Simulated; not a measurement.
System: Ta₂N, space group P-3m1 (No. 164).

Starting cell:
```
CELL_PARAMETERS angstrom
3.11286 0.00000 0.00000
-1.55643 2.69582 0.00000
0.00000 0.00000 4.86984
ATOMIC_POSITIONS crystal
Ta 0.33333 0.66667 0.25471
Ta 0.66667 0.33333 0.74529
N 0.00000 0.00000 0.00000
```

Computed with an electronic-structure code: all-electron LAPW DFT, no spin polarisation; energies at scaled volumes of the given cell, shape and fractions fixed, counted from the fit's minimum, third-order Birch-Murnaghan fit. Level: PBEsol.

| setting | value |
| --- | --- |
| k mesh | 10×10×6 |
| occupations | Fermi–Dirac |
| smearing width | 0.05 eV |
| potentials | all electron LAPW, scalar relativistic |
| program settings | basis error eV/atom 0.001 |

What does the calculation give for the energy and pressure against volume? The volume takes the values 12.80, 13.08, 13.35, 13.62, 13.89, 14.17, 14.44 Å³/atom.

A third-order Birch–Murnaghan fit gives V0 = 13.19 Å³/atom, B0 = 300 GPa and B′ = 4.3. The energy is 10.89 meV/atom at volume 12.80 Å³/atom and 94.75 meV/atom at 14.44 Å³/atom; the lowest computed point is at volume 13.08 Å³/atom (0.86 meV/atom). The pressure falls from 9.37 GPa at volume 12.80 Å³/atom to −22.36 GPa at 14.44 Å³/atom, and changes sign near 13.19 Å³/atom.

| volume (Å³/atom) | energy (meV/atom) | pressure (GPa) |
| --- | --- | --- |
| 12.80 | 10.89 | 9.37 |
| 13.08 | 0.86 | 2.55 |
| 13.35 | 1.84 | −3.58 |
| 13.62 | 12.70 | −9.07 |
| 13.89 | 32.39 | −14.00 |
| 14.17 | 60.02 | −18.41 |
| 14.44 | 94.75 | −22.36 |

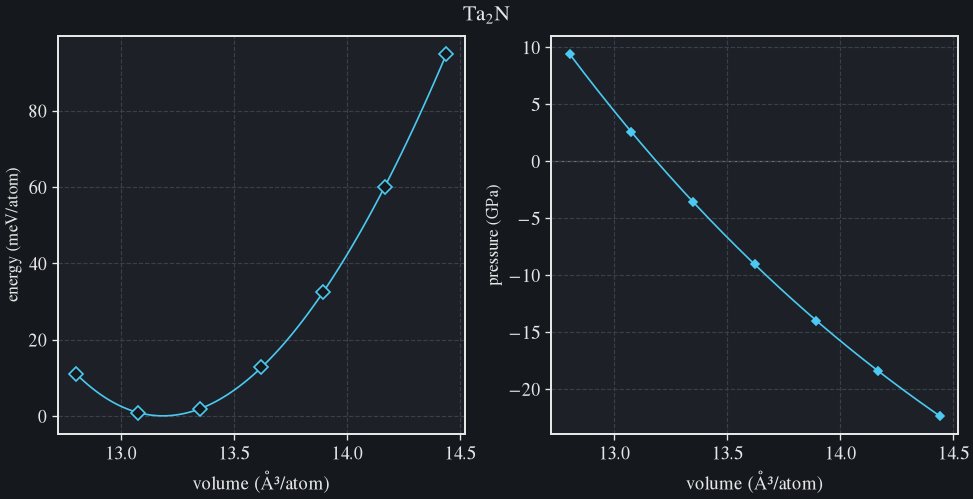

Limits of the calculation: the atomic fractions, and in a volume scan the shape, are frozen while scaling, which makes layered, chain and framework solids too stiff.

Run time: the PBEsol equation of state behind this (3 atoms in its input) took 1.8 min of wall time on 2 threads of Intel Xeon 6975P-C (Granite Rapids). The host was shared, and the program was a development build.
